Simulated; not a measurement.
Here is a crystal structure:

```
Hf N
1.0
     3.22607    0.00000    0.00000
    -1.61304    2.79386    0.00000
     0.00000    0.00000   20.26556
Hf N
3 2
Direct
  0.00000 0.00000 0.37009
  0.66667 0.33333 0.50000
  0.33333 0.66667 0.62991
  0.33333 0.66667 0.43634
  0.00000 0.00000 0.56366
```

Work out the structure from the coordinates.

Chemical formula Hf3N2. Cell content 3 Hf, 2 N; Z = 1. The neighbours of N are six Hf in an octahedral arrangement at 2.27 to 2.30 Å. Hf takes two kinds of site: two a cell with three N in a trigonal pyramidal arrangement at 2.30 Å; one a cell with six N in an octahedral arrangement at 2.27 Å. Some metal-metal contacts may not be counted. The contacts within bonding distance build Hf3N2 layers parallel to (001).

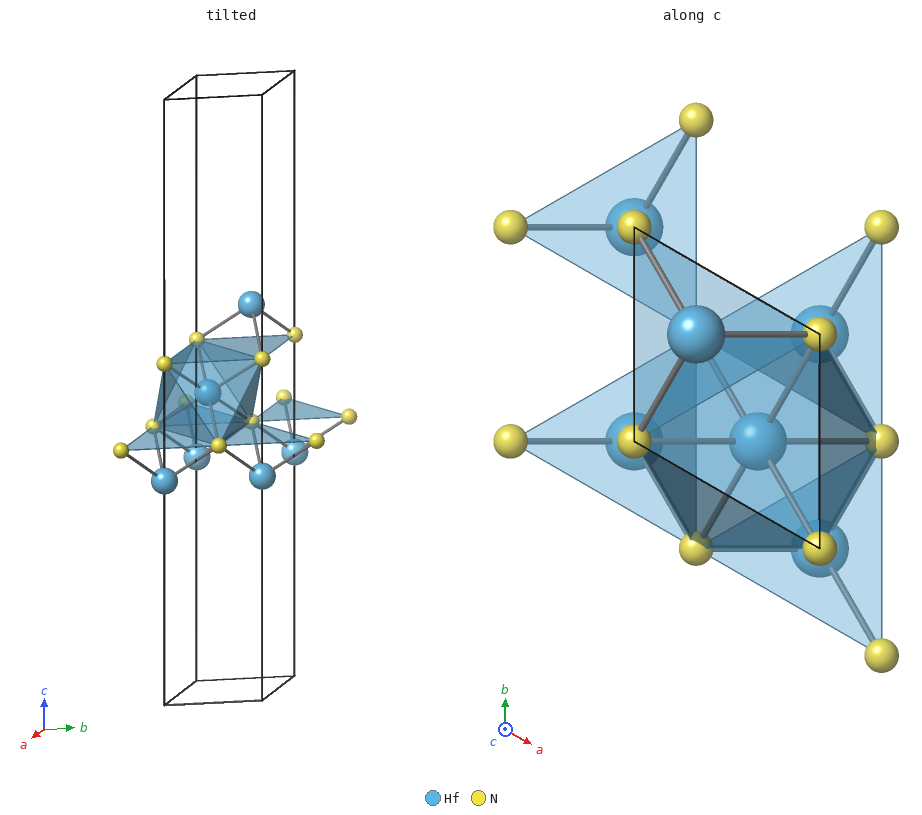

Polyhedral drawing of the structure, looking slightly off an axis and along the c axis. The frame is the simulation cell; atoms at its boundary are shown with their periodic copies. Some neighbours outside the box are added. Colours: hafnium blue, nitrogen yellow.

The cell started as a structure based on an entry of the Materials Project, from which, or from its relaxed cell, a slab was cut. Earlier steps of the study, as a rule a relaxation of our own, may have changed the cell and positions, so they can lie some per cent off the listed ones. It was run through an electronic-structure code as a DFT input.

A run of the PBE single point behind this (5 atoms in its input) took 13 s of wall time on 2 threads of Arm Neoverse V1, with a peak memory of 0.49 GiB. Launch command: `dft run input.yaml --threads 2 --pin off --max-ram 5632MiB --backend cpu --events-out ev --progress --plain --runs-dir out`. The host was shared, so the time is rough. The program was a development build.
